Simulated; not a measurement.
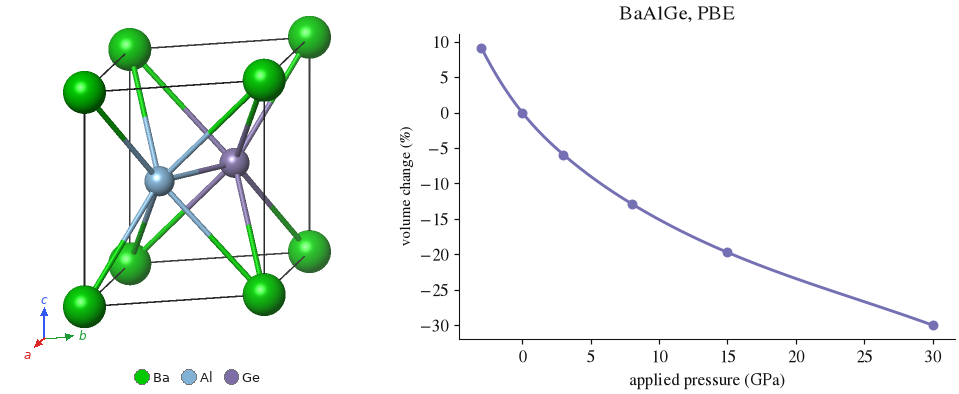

Plotted: volume change against applied pressure for BaAlGe, space group P-6m2 (No. 187). The conventional cell is drawn beside the plot.

The given structure:
```
Ba Al Ge
1.0
     4.38230    0.00000    0.00000
    -2.19120    3.79520    0.00000
     0.00000    0.00000    5.17370
Ba Al Ge
1 1 1
Direct
  0.00000 0.00000 0.00000
  0.66667 0.33333 0.50000
  0.33333 0.66667 0.50000
```

How it was computed, with an electronic-structure code: volume, enthalpy and cell of a crystal along a series of hydrostatic pressures at zero temperature, keeping its symmetry; changes are against the given cell; the k mesh follows the cell and the gap; plane waves with PAW datasets, Γ-centred k mesh; energies extrapolated to zero smearing. Level: PBE, no spin polarisation.

- wave cutoff: 420 eV
- occupations: Gaussian
- k mesh at zero pressure: 12×12×8
- smearing width at zero pressure: 0.1 eV

From this curve and the settings, what does the calculation give for the change of a, change of c and enthalpy change at the same points?

The change of a falls from 2.38 % at applied pressure −3 GPa to −7.69 % at 30 GPa. The change of c falls from 4.16 % at applied pressure −3 GPa to −17.83 % at 30 GPa. The enthalpy change rises from −0.56 eV/atom at applied pressure −3 GPa to 4.38 eV/atom at 30 GPa.

```
applied pressure (GPa)  change of a (%)  change of c (%)  enthalpy change (eV/atom)
                    -3             2.38             4.16                      -0.56
                     0             0.00             0.00                       0.00
                     3            -1.56            -2.92                       0.52
                     8            -3.43            -6.57                       1.33
                    15            -5.25           -10.58                       2.38
                    30            -7.69           -17.83                       4.38
```

Run times: 6 timed runs behind this (inputs of 3 atoms) took 64 s to 1.9 min of wall time each (median 76 s), on one thread (processor not recorded). For example: PBE cell relaxation, 67 s. The program was a development build.
